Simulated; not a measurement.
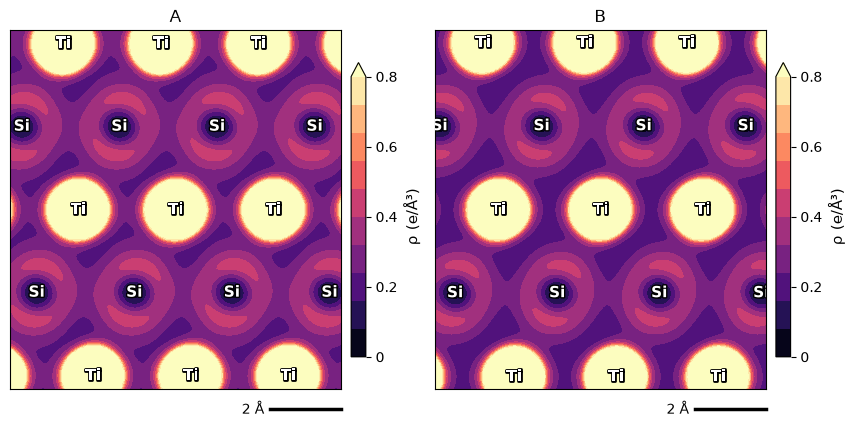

TiSi. The valence electron density of two cells that differ in size and shape, on the (011̄) plane of each (indices in the axes of the calculation cell), at one length scale and on one colour scale; one has 14.2 and the other 15.3 Å³ an atom.

Computed with DFT PBE, scalar-relativistic, plane waves, PAW.

In a PAW calculation such maps are meaningful between the atoms, not at the nuclei.

**Which panel shows the smaller cell, and what does the compression change?**

Panel A is the smaller cell, by 7 % in volume. From the larger cell to the smaller, Ti–Si goes from 2.65 to 2.61 Å; Ti–Ti goes from 2.87 to 2.75 Å, and the density at its midpoint from 0.22 to 0.25 e/Å³; the pressure goes from −4.6 to 4.1 GPa.

Run times: two timed runs behind this (PBE single point; inputs of 2 atoms) took 15 s of wall time each, on one thread of Arm Neoverse V1. The hosts were shared, so the times are rough. The program was a development build.
